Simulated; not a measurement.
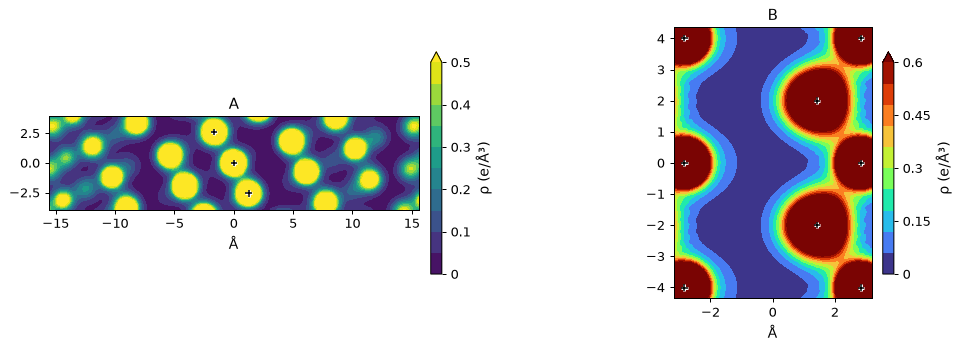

The valence electron density of 2 systems, each on a plane through atoms (crosses mark nuclei in the plane).

Method: DFT r2SCAN, scalar-relativistic, plane waves, PAW.

System 1: Bi2Se3, the (111) plane of the conventional cell. Space group R-3m; a cell that goes back to a database of computed crystals (as listed there, or changed since), not necessarily the ambient phase.

```
Bi Se
1.0
     4.16283    0.00000    0.00000
    -2.08142    3.60512    0.00000
     0.00000    0.00000   30.16904
Bi Se
6 9
Direct
  0.33333 0.66667 0.06433
  0.00000 0.00000 0.39766
  0.66667 0.33333 0.73100
  0.33333 0.66667 0.26900
  0.00000 0.00000 0.60234
  0.66667 0.33333 0.93567
  0.00000 0.00000 0.00000
  0.66667 0.33333 0.33333
  0.33333 0.66667 0.66667
  0.00000 0.00000 0.21765
  0.66667 0.33333 0.55098
  0.33333 0.66667 0.88432
  0.66667 0.33333 0.11568
  0.33333 0.66667 0.44902
  0.00000 0.00000 0.78235
```

System 2: ZnSe, the (110) plane of the conventional cell. Space group F-43m.

```xyz
8
Lattice="5.6676 0.0000 0.0000 0.0000 0.0000 -5.6676 0.0000 5.6676 0.0000" Properties=species:S:1:pos:R:3 pbc="T T T"
Zn    2.8338    0.0000   -2.8338
Zn    0.0000    2.8338   -2.8338
Zn    0.0000    0.0000    0.0000
Zn    2.8338    2.8338    0.0000
Se    4.2507    1.4169   -4.2507
Se    1.4169    4.2507   -4.2507
Se    1.4169    1.4169   -1.4169
Se    4.2507    4.2507   -1.4169
```

Q: Match each panel to its system.

A: Panel A is system 1, Bi2Se3: the plane holds Bi and Se. Bi–Se (2.86 Å): ρ is about 0.34 e/Å³ halfway. Panel B is system 2, ZnSe: the plane holds Zn and Se. Zn–Se (2.45 Å): the density is about 0.47 e/Å³ at the midpoint.

Wall time of the runs: r2SCAN single point (2 atoms), 10 s; r2SCAN cell relaxation (5 atoms), 3 min. They ran on one thread of Intel Xeon Platinum 8259CL (Skylake/Cascade Lake). Launch command: `dft run input.yaml --threads 1 --pin off --max-ram 2560MiB --backend cpu --events-out ev --progress --plain --runs-dir out`. The times give a sense of scale, and aren't a controlled comparison. The hosts were shared, so the times are rough. The program was a development build.
